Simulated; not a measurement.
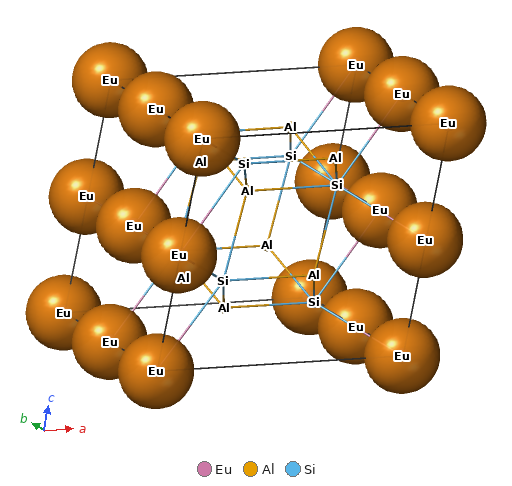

Figure. Eu₄Al₈Si₇ (cell with a defect). Isosurface of the magnetisation density (up minus down) at +0.1 e/Å³ (orange), seen slightly off an axis. Sticks mark near contacts.

No Hubbard U on the f states and no spin–orbit coupling; spin-polarised.

Method: DFT PBE, scalar-relativistic, plane waves, PAW.

Core electrons are frozen (PAW), and the valence fields are smoothed inside the atomic spheres.

**Where is the spin, and how is it ordered?**

The spin density sits on Eu: +6.7 μB (×4) in one cell of 19 atoms: parallel moments (a ferromagnetic arrangement) in this solution. The cell of the calculation (19 atoms) carries 27.7 μB of net spin moment.

Cost: the PBE relaxation behind this (19 atoms in its input) took 2.2 min (wall time) on 8 threads of Arm Neoverse V2, with a peak memory of 2.3 GiB. The host was shared, so the time is rough. The program was a development build.
